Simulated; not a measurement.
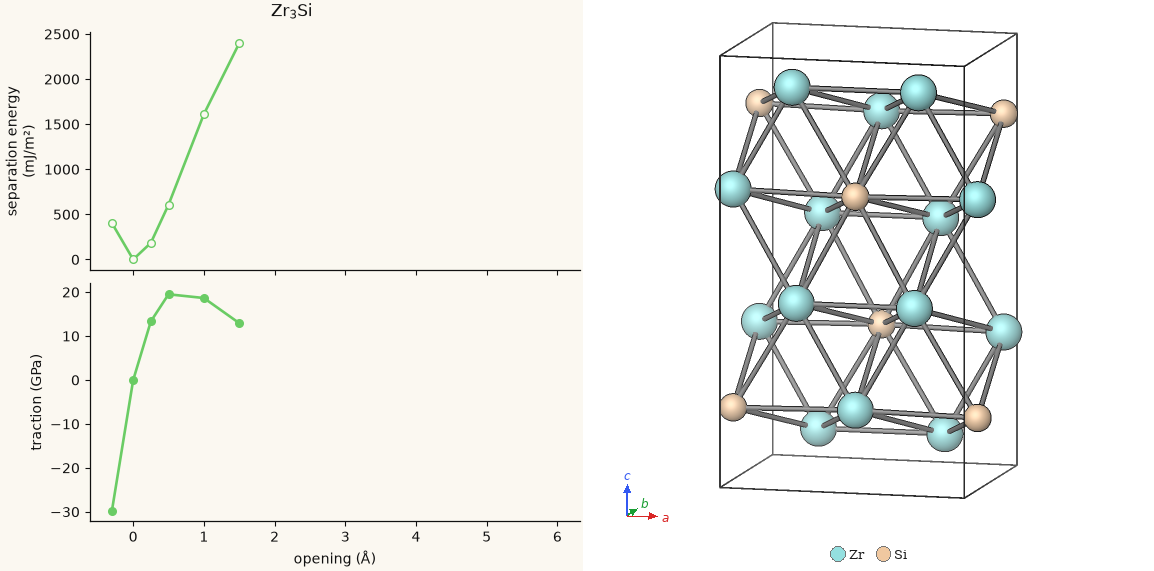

Plotted: separation energy and traction against opening for Zr₃Si, space group P6_3/mmc (No. 194). The cell is drawn beside the plot.

The given structure:
```xyz
16
Lattice="3.0083 -5.2106 0.0000 0.0000 0.0000 -4.9128 9.0250 5.2106 0.0000" Properties=species:S:1:pos:R:3 pbc="T T T"
Zr    9.0758   -1.7075   -1.2282
Zr    3.0591   -1.7075   -1.2282
Zr    8.9742    3.5030   -1.2282
Zr    5.9659   -1.7075   -1.2282
Zr   10.5292    0.8098   -1.2282
Zr    4.5125    0.8098   -1.2282
Zr    8.9742    1.7075   -3.6846
Zr    2.9575    1.7075   -3.6846
Zr    6.0675    1.7075   -3.6846
Zr    3.0591   -3.5030   -3.6846
Zr    7.5208   -0.8098   -3.6846
Zr    1.5042   -0.8098   -3.6846
Si    7.5208    4.3422   -3.6846
Si    4.5125   -0.8684   -3.6846
Si    7.5208    0.8684   -1.2282
Si    1.5042    0.8684   -1.2282
```

Computed with an electronic-structure code: rigid opening of a crystal across a plane by lengthening cell vector c along the normal, one cut a cell, unrelaxed, by plane-wave density functional theory with PAW datasets, free energies less that of the undisturbed cell; scalar-relativistic. Level: PBEsol, no spin polarisation.

- wave cutoff: 420 eV
- k mesh: 7×8×4
- occupations: Gaussian
- smearing width: 0.15 eV
- k shift: (0, 0, 0) (mesh steps)
- start: relaxed
- height of the cut: 0 (fraction of cell vector c)

The points at opening 2.00 Å, 3.00 Å and 6.00 Å are left out of the plot. What values does the calculation give there?

```
opening (Å)  separation energy (mJ/m²)  traction (GPa)
       2.00                     2938.6            8.99
       3.00                     3578.7            4.29
       6.00                     4007.3            0.11
```

Time and hardware: 9 of the runs behind this (PBEsol single point; inputs of 16 atoms) took 54 s to 2.5 min of wall time each (median 64 s), on 2 threads of Intel Xeon Platinum 8259CL (Skylake/Cascade Lake). Launch command: `dft run input.yaml --threads 2 --pin off --max-ram 5120MiB --backend cpu --events-out ev --progress --plain --runs-dir out`. The hosts were shared with other jobs. The program was a development build.
